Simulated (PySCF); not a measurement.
**Ba: 7 runs along one coordinate**

System: Ba (Im-3m, 1 atom in the cell).
Method: Kohn-Sham DFT of a periodic cell in Gaussian orbitals, PBE, DZVP-MOLOPT-SR/GTH-PBE, no spin polarisation (PySCF 2.14.0).

The 7 runs differ only in the geometry, by an even scaling of the cell at fixed fractional positions. The structure derives from an entry of the Crystallography Open Database.

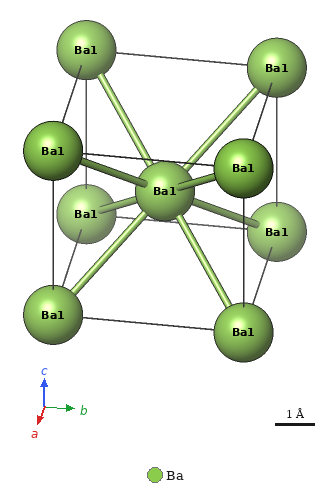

Figure 1. The structure of run 4 (ball-and-stick view of the cell 2 times as large as that of the calculation, set on its symmetry axes, seen at an oblique angle; atoms are numbered from 1 in the order of the input).

### Input of run 4
```python
import json
import numpy as np
from pyscf.pbc import gto, scf, dft, df

cell = gto.Cell()
cell.a = '''
 -2.5065000000    2.5065000000    2.5065000000
  2.5065000000   -2.5065000000    2.5065000000
  2.5065000000    2.5065000000   -2.5065000000'''
cell.atom = '''
Ba   0.0000000000    0.0000000000    0.0000000000'''
cell.unit = 'A'
cell.basis = 'DZVP-MOLOPT-SR-GTH-q10'
cell.pseudo = 'GTH-PBE-q10'
cell.ke_cutoff = 50  # hartree
cell.exp_to_discard = 0.02
cell.precision = 1e-08
cell.space_group_symmetry = True
cell.symmorphic = False
cell.max_memory = 2940  # MB
cell.verbose = 4
cell.build()

res = {}
kpts = cell.make_kpts([8, 8, 8], space_group_symmetry=True, time_reversal_symmetry=True)
cell.space_group_symmetry = False  # the mesh holds the operations; no search on the supercells of the integral code
mf = dft.KRKS(cell, kpts, xc='pbe')
mf = mf.multigrid_numint()
mf = mf.smearing(sigma=0.00183747, method='fermi')  # hartree
mf.conv_tol = 1e-07
mf.max_cycle = 60

mf.kernel()
res.update(converged=bool(mf.converged), e_tot=mf.e_tot, nelec=cell.nelectron, nao=cell.nao, mesh=list(map(int, cell.mesh)), a=cell.lattice_vectors().tolist(), coords=cell.atom_coords().tolist(),
           mo_energy=[np.real(x).tolist() for x in mf.mo_energy], mo_occ=[np.real(x).tolist() for x in mf.mo_occ])
res.update(e_free=mf.e_free, e_zero=mf.e_zero)
res.update(kpts=kpts.kpts_scaled_ibz.tolist(), weights=kpts.weights_ibz.tolist())
res['parts'] = {k: float(np.real(v)) for k, v in mf.scf_summary.items() if np.isscalar(v)}
json.dump(res, open('results.json', 'w'))
if not mf.converged:
    raise SystemExit('SCF not converged')

print('levels (eV)')
for i, kp in enumerate(res['kpts'][:40]):
    print('k %7.4f %7.4f %7.4f  ' % tuple(kp), ' '.join('%.3f' % (x * 27.211386) for x in res['mo_energy'][i][:10]))

mf = mf.to_khf()  # unfold to the whole mesh
kpts = mf.kpts
# Mulliken populations
dm, s = np.asarray(mf.make_rdm1()), np.asarray(mf.get_ovlp())
sites = cell.aoslice_by_atom()[:, 2:]
tot = np.einsum('kij,kji->i', dm, s).real / len(kpts)
res['mulliken'] = [cell.atom_charge(i) - tot[a0:a1].sum() for i, (a0, a1) in enumerate(sites)]
print('Mulliken charges', np.round(res['mulliken'], 5))

# density of states, Gaussians of 0.15 eV
e = np.asarray(mf.mo_energy).real.reshape(1, -1) * 27.211386
ef = mf.get_fermi()
ef = np.max(ef) * 27.211386
x = np.arange(-15, 10.01, 0.1) + round(ef, 1)
dos = np.exp(-((x[:, None, None] - e) / 0.15) ** 2 / 2).sum(-1).T / (0.15 * np.sqrt(2 * np.pi) * len(kpts)) * 2
res.update(dos_e=x.tolist(), dos=dos.tolist())
for a, b in zip(x[::5], dos.T[::5]):
    print('%8.2f' % a, ' '.join('%9.4f' % y for y in b))

# density on a uniform mesh
grids = dft.gen_grid.UniformGrids(cell)
grids.mesh = [23, 23, 23]
grids.build()
ni = dft.numint.KNumInt()
rho = [ni.get_rho(cell, x, grids, kpts) for x in [dm]]
np.save('rho.npy', np.reshape(rho, (-1, *grids.mesh)))
res['done'] = True
json.dump(res, open('results.json', 'w'))
```

Command:
```bash
OMP_NUM_THREADS=2 python -u run.py > log
```

Run 6 has the same physical settings and fractional positions; its lattice vectors (Å) are:
```
  -2.539484    2.539484    2.539484
   2.539484   -2.539484    2.539484
   2.539484    2.539484   -2.539484
```

### Results, with one run withheld

| run | volume per atom (Å³) | free energy per atom, from the lowest run given (meV) |
| --- | --- | --- |
| 1 | 59.209 | 60.37 |
| 2 | 60.469 | 46.76 |
| 3 | 61.729 | 34.66 |
| 4 | 62.989 | 23.71 |
| 5 | 64.249 | 14.46 |
| 6 | 65.508 | ? |
| 7 | 66.768 | 0.00 |

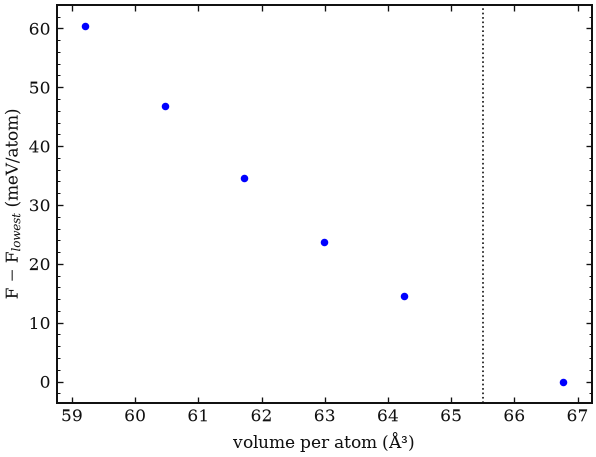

Figure 2. Free energy per atom of the runs given; the dotted line marks run 6.

Estimate the energy of run 6 from the others.

A cubic polynomial in V^(−2/3) (the Birch–Murnaghan form), fitted to the 6 runs given, misses them by at most 0.08 meV per atom. With x = V^(−2/3) − 0.06350 Å⁻², it reads F = 27.86 + 12471 x + 7.3304e+05 x² − 3.9251e+07 x³ (meV per atom). At run 6 it gives 6.50 meV per atom, and the run itself gives 6.57. The fit has no minimum inside this range.

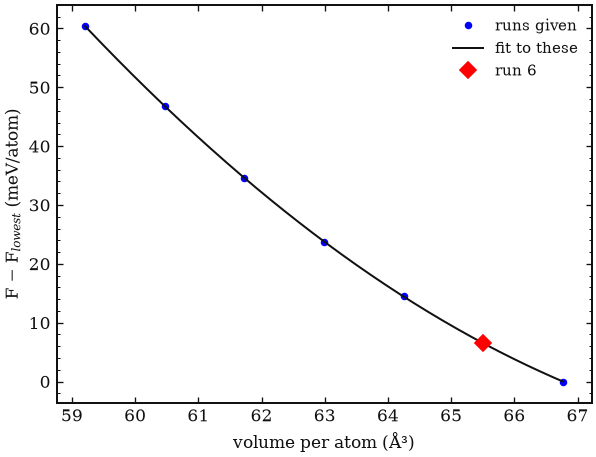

Figure 3. The fit and the withheld run.

### Output, shortened to warnings, some set-up lines, iterations and results (run 6)
```
k-points in IBZ                         weights
[...]
cycle= 1 E= -25.4658108773726  delta_E= 0.104  |g|= 0.0141  |ddm|= 9.79
cycle= 2 E= -25.4658184738637  delta_E= -7.6e-06  |g|= 0.00493  |ddm|= 0.171
cycle= 3 E= -25.4658198448194  delta_E= -1.37e-06  |g|= 6.69e-05  |ddm|= 0.0433
cycle= 4 E= -25.4658198322673  delta_E= 1.26e-08  |g|= 3.75e-06  |ddm|= 0.000848
    sigma = 0.00183747  Optimized mu = 0.223471659865  entropy = 0.163674585877
nelec by numeric integration = 10.0
    Total E(T) = -25.4658198314354  Free energy = -25.4661205785767  E0 = -25.465970205006
Extra cycle  E= -25.4658198314354  delta_E= 8.32e-10  |g|= 1.18e-06  |ddm|= 3.91e-05
converged SCF energy = -25.4658198314354
levels (eV)
k  0.0000  0.0000  0.0000   -23.157 -8.167 -8.167 -8.167 3.031 8.081 8.081 8.081 9.571 9.571
k  0.5000  0.5000  0.0000   -23.119 -8.583 -8.302 -8.170 5.030 6.904 7.159 9.389 9.737 10.913
k  0.5000  0.5000  0.5000   -23.092 -8.457 -8.457 -8.457 6.034 6.034 10.341 10.341 10.341 10.572
k  0.6250  0.3750  0.0000   -23.125 -8.526 -8.283 -8.170 4.776 6.837 7.285 9.410 9.667 10.180
k  0.6250  0.5000  0.5000   -23.096 -8.476 -8.435 -8.417 5.949 6.080 8.925 9.064 10.621 10.761
k  0.6250  0.6250  0.3750   -23.100 -8.453 -8.413 -8.413 5.738 6.492 8.764 8.764 9.601 10.160
k  0.7500  0.2500  0.0000   -23.138 -8.383 -8.236 -8.169 4.026 7.294 7.601 9.062 9.325 9.578
k  0.7500  0.5000  0.3750   -23.103 -8.487 -8.430 -8.335 5.902 6.221 7.612 9.246 9.919 11.071
k  0.7500  0.5000  0.5000   -23.106 -8.521 -8.381 -8.318 5.883 6.150 7.951 8.282 10.727 10.740
k  0.7500  0.6250  0.3750   -23.110 -8.477 -8.360 -8.322 5.496 6.671 7.986 8.366 9.834 10.047
k  0.7500  0.6250  0.6250   -23.116 -8.507 -8.396 -8.217 5.745 6.443 6.488 9.492 9.803 10.980
k  0.7500  0.7500  0.2500   -23.122 -8.391 -8.309 -8.309 4.861 7.702 7.945 7.945 9.236 9.741
k  0.7500  0.7500  0.5000   -23.120 -8.508 -8.343 -8.211 5.374 6.375 6.840 9.420 9.675 10.927
k  0.7500  0.7500  0.7500   -23.117 -8.376 -8.376 -8.376 6.271 6.271 6.271 9.467 9.766 9.766
k  0.8750  0.1250  0.0000   -23.152 -8.232 -8.188 -8.168 3.309 7.936 7.941 8.318 9.414 9.562
k  0.8750  0.3750  0.3750   -23.109 -8.469 -8.469 -8.249 6.197 6.197 6.517 9.696 9.696 11.231
k  0.8750  0.5000  0.3750   -23.112 -8.522 -8.374 -8.244 5.617 6.377 7.120 9.021 9.929 11.031
k  0.8750  0.5000  0.5000   -23.115 -8.565 -8.325 -8.214 5.304 6.617 7.310 8.869 10.116 10.862
k  0.8750  0.6250  0.2500   -23.121 -8.462 -8.319 -8.242 4.993 6.825 7.490 8.822 9.614 9.994
k  0.8750  0.6250  0.3750   -23.121 -8.512 -8.306 -8.215 5.021 6.728 7.420 8.942 9.862 10.138
k  0.8750  0.6250  0.5000   -23.119 -8.551 -8.316 -8.192 5.168 6.687 6.962 9.345 9.774 10.889
k  0.8750  0.7500  0.2500   -23.134 -8.379 -8.257 -8.217 4.268 7.409 7.693 8.786 9.050 9.798
k  0.8750  0.7500  0.3750   -23.129 -8.465 -8.270 -8.190 4.612 6.835 7.225 9.284 9.670 9.831
k  0.8750  0.7500  0.7500   -23.118 -8.474 -8.366 -8.267 5.918 6.272 6.408 9.701 9.707 10.249
k  0.8750  0.8750  0.1250   -23.146 -8.251 -8.208 -8.208 3.577 7.932 7.932 8.402 9.016 9.722
[...]
```

Cost: 7 timed runs behind this took 1.7 to 2.3 min of wall time each (median 2.1 min), on 2 threads of Intel Xeon at 2.5 GHz (Skylake/Cascade Lake). The hosts were shared with other jobs, which can slow a run.
